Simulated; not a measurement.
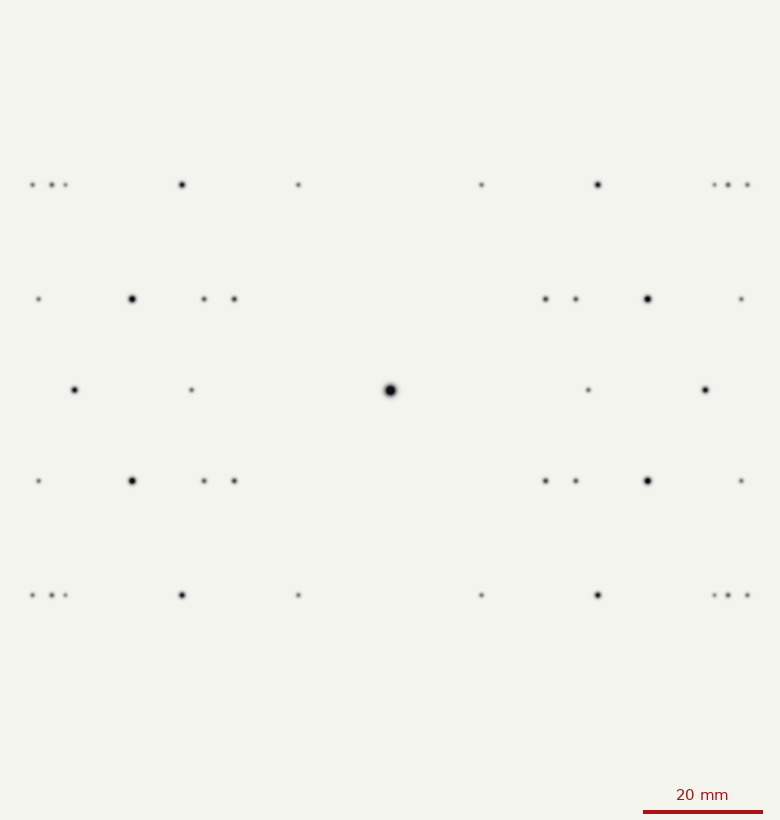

Simulated X-ray rotation photograph: Cu Kα radiation (λ = 1.5418 Å), cylindrical film of radius 57.3 mm unrolled, rotation axis vertical and normal to the beam, kinematic intensities without Lorentz or polarisation factors, the film spanning ±63° about the beam; spots down to d = 1.43 Å.

### Measure the layer lines and find the identity period along the axis.

The first layer line lies 15.4 mm from the equator, so tan ν = 0.268, sin ν = 0.259 and the period is λ/sin ν = 5.96 Å. Further lines follow at 34.7 mm.

The crystal is NiS, space group P6_3/mmc (No. 194), a = 3.44 Å, c = 5.35 Å (hexagonal axes). Structure: the input geometry of an electronic-structure calculation (not necessarily at equilibrium).

### About which axis was it rotated?

About [210] (or an equivalent direction), whose length in the conventional cell is 5.957 Å.

Cost: the calculation behind this (8 atoms in its input) took 27 s of wall time on 2 threads (processor not recorded). The program was a development build.
